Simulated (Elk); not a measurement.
**A series of single points on NbRh**

System: NbRh (4 atoms in the cell).
Method: Kohn-Sham DFT of a periodic cell, PBEsol, APW+lo converged, no spin polarisation (Elk 11.2.3 (patched build)).

The 7 runs differ only in the geometry, by an even scaling of the cell at fixed fractional positions. The structure derives from an entry of the Crystallography Open Database.

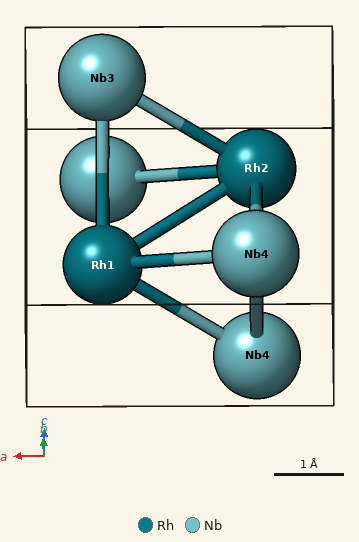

Figure 1. The structure of run 4 (ball-and-stick view of the cell of the calculation, seen at an oblique angle; atoms are numbered from 1 in the order of the input). An atom can appear more than once, as a periodic image.

**Input of run 4**
```
tasks
  0

xctype
  22

rgkmax
  10.0

gmaxvr
  20.0

lmaxapw
  10

lmaxo
  10

nrmtscf
  1.5

nxlo
  2

lorbcnd
  .true.

nempty
  8

epspot
  1e-06

epsengy
  1e-05

maxscl
  120

stype
  3

swidth
  0.001837466

tforce
  .true.

sppath
  './'

avec
  8.52266482206 0.00000000000 0.00000000000
  0.00000000000 5.31579958857 0.00000000000
  0.00000000000 0.00000000000 9.08580320720

atoms
  2
  'Rh.in'
  2
  0.7500000000 0.5000000000 0.3280000000   0.000 0.000 0.000
  0.2500000000 0.5000000000 0.6720000000   0.000 0.000 0.000
  'Nb.in'
  2
  0.7500000000 0.0000000000 0.8180000000   0.000 0.000 0.000
  0.2500000000 0.0000000000 0.1820000000   0.000 0.000 0.000

ngridk
  6 9 6
```

Command:
```bash
OMP_NUM_THREADS=4 elk
```

Lattice vectors (Å) and fractional positions of run 4:
```
   4.510000    0.000000    0.000000
   0.000000    2.813000    0.000000
   0.000000    0.000000    4.808000
Rh  0.750000  0.500000  0.328000
Rh  0.250000  0.500000  0.672000
Nb  0.750000  0.000000  0.818000
Nb  0.250000  0.000000  0.182000
```

Run 3 differs from it as follows:
```diff
-  8.52266482206 0.00000000000 0.00000000000
-  0.00000000000 5.31579958857 0.00000000000
-  0.00000000000 0.00000000000 9.08580320720
+  8.46546400582 0.00000000000 0.00000000000
+  0.00000000000 5.28012200626 0.00000000000
+  0.00000000000 0.00000000000 9.02482282476
```

**Results, with one run withheld**

| run | volume per atom (Å³) | free energy per atom, from the lowest run given (meV) |
| --- | --- | --- |
| 1 | 14.334 | 57.25 |
| 2 | 14.639 | 26.78 |
| 3 | 14.944 | ? |
| 4 | 15.249 | 0.00 |
| 5 | 15.554 | 1.40 |
| 6 | 15.859 | 11.36 |
| 7 | 16.164 | 28.96 |

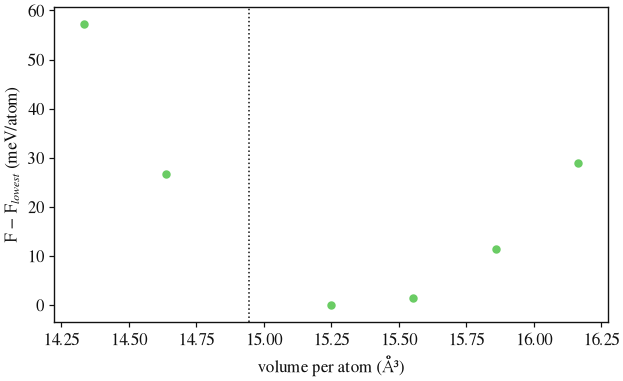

Figure 2. Free energy per atom of the runs given; the dotted line marks run 3.

What should run 3 give?

A cubic polynomial in V^(−2/3) (the Birch–Murnaghan form), fitted to the 6 runs given, misses them by at most 0.01 meV per atom. With x = V^(−2/3) − 0.16242 Å⁻², it reads F = −0.25176 + 1066 x + 9.9754e+05 x² + 1.2375e+06 x³ (meV per atom). At run 3 it gives 8.10 meV per atom, and the run itself gives 8.09. The fit has its minimum at 15.353 Å³ per atom, where V d²F/dV² gives 242 GPa. Cell shape and fractional positions are held, so this is the stiffness under even scaling; the relaxed bulk modulus wasn't computed.

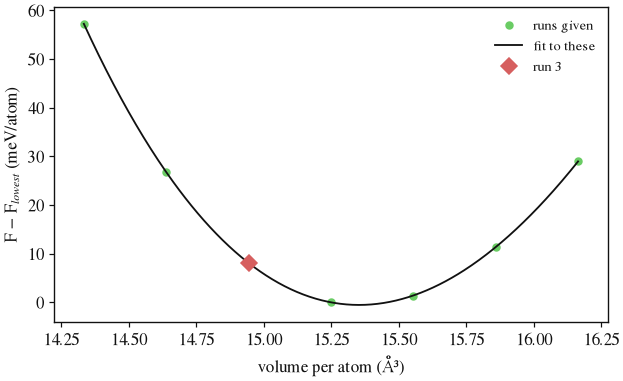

Figure 3. The fit and the withheld run.

**End of the output (run 3)**
```
[...]
 total in muffin-tins        :    165.3595990
 total calculated charge     :    171.9999856
 total charge                :    172.0000000
 error                       :   0.1439213412E-04

┌──────────────────────────────┐
│ Self-consistent loop stopped │
└──────────────────────────────┘

Wrote STATE.OUT

Warning : forces can be off the total's slope at a low rgkmax or by a GGA

Forces :
 species :    1 (Rh)
  atom :    1
   Hellmann-Feynman          :    -0.00000000    0.00000000    0.11085963
   IBS                       :     0.00000000   -0.00000000   -0.12405792
   total force               :     0.00000000    0.00000000   -0.01319829
   total magnitude           :     0.01319829
  atom :    2
   Hellmann-Feynman          :     0.00000000   -0.00000000   -0.11085963
   IBS                       :     0.00000000    0.00000000    0.12405792
   total force               :     0.00000000   -0.00000000    0.01319829
   total magnitude           :     0.01319829
 species :    2 (Nb)
  atom :    1
   Hellmann-Feynman          :     0.00000000    0.00000000   -0.02388569
   IBS                       :    -0.00000000   -0.00000000    0.01704507
   total force               :     0.00000000    0.00000000   -0.00684062
   total magnitude           :     0.00684062
  atom :    2
   Hellmann-Feynman          :    -0.00000000    0.00000000    0.02388569
   IBS                       :     0.00000000   -0.00000000   -0.01704507
   total force               :     0.00000000   -0.00000000    0.00684062
   total magnitude           :     0.00684062
```

Warnings of the run: forces can be off the total's slope: 2 to 8 per cent in diamond at rgkmax 7 and under, 4e-4 Ha/bohr in iron by PBE: check them with a larger rgkmax.

Cost: 7 timed runs behind this (PBEsol equation of state; inputs of 4 atoms) took 6 to 6.4 min of wall time each (median 6.2 min), on 4 threads of Arm Neoverse V1. The hosts were shared with other jobs.
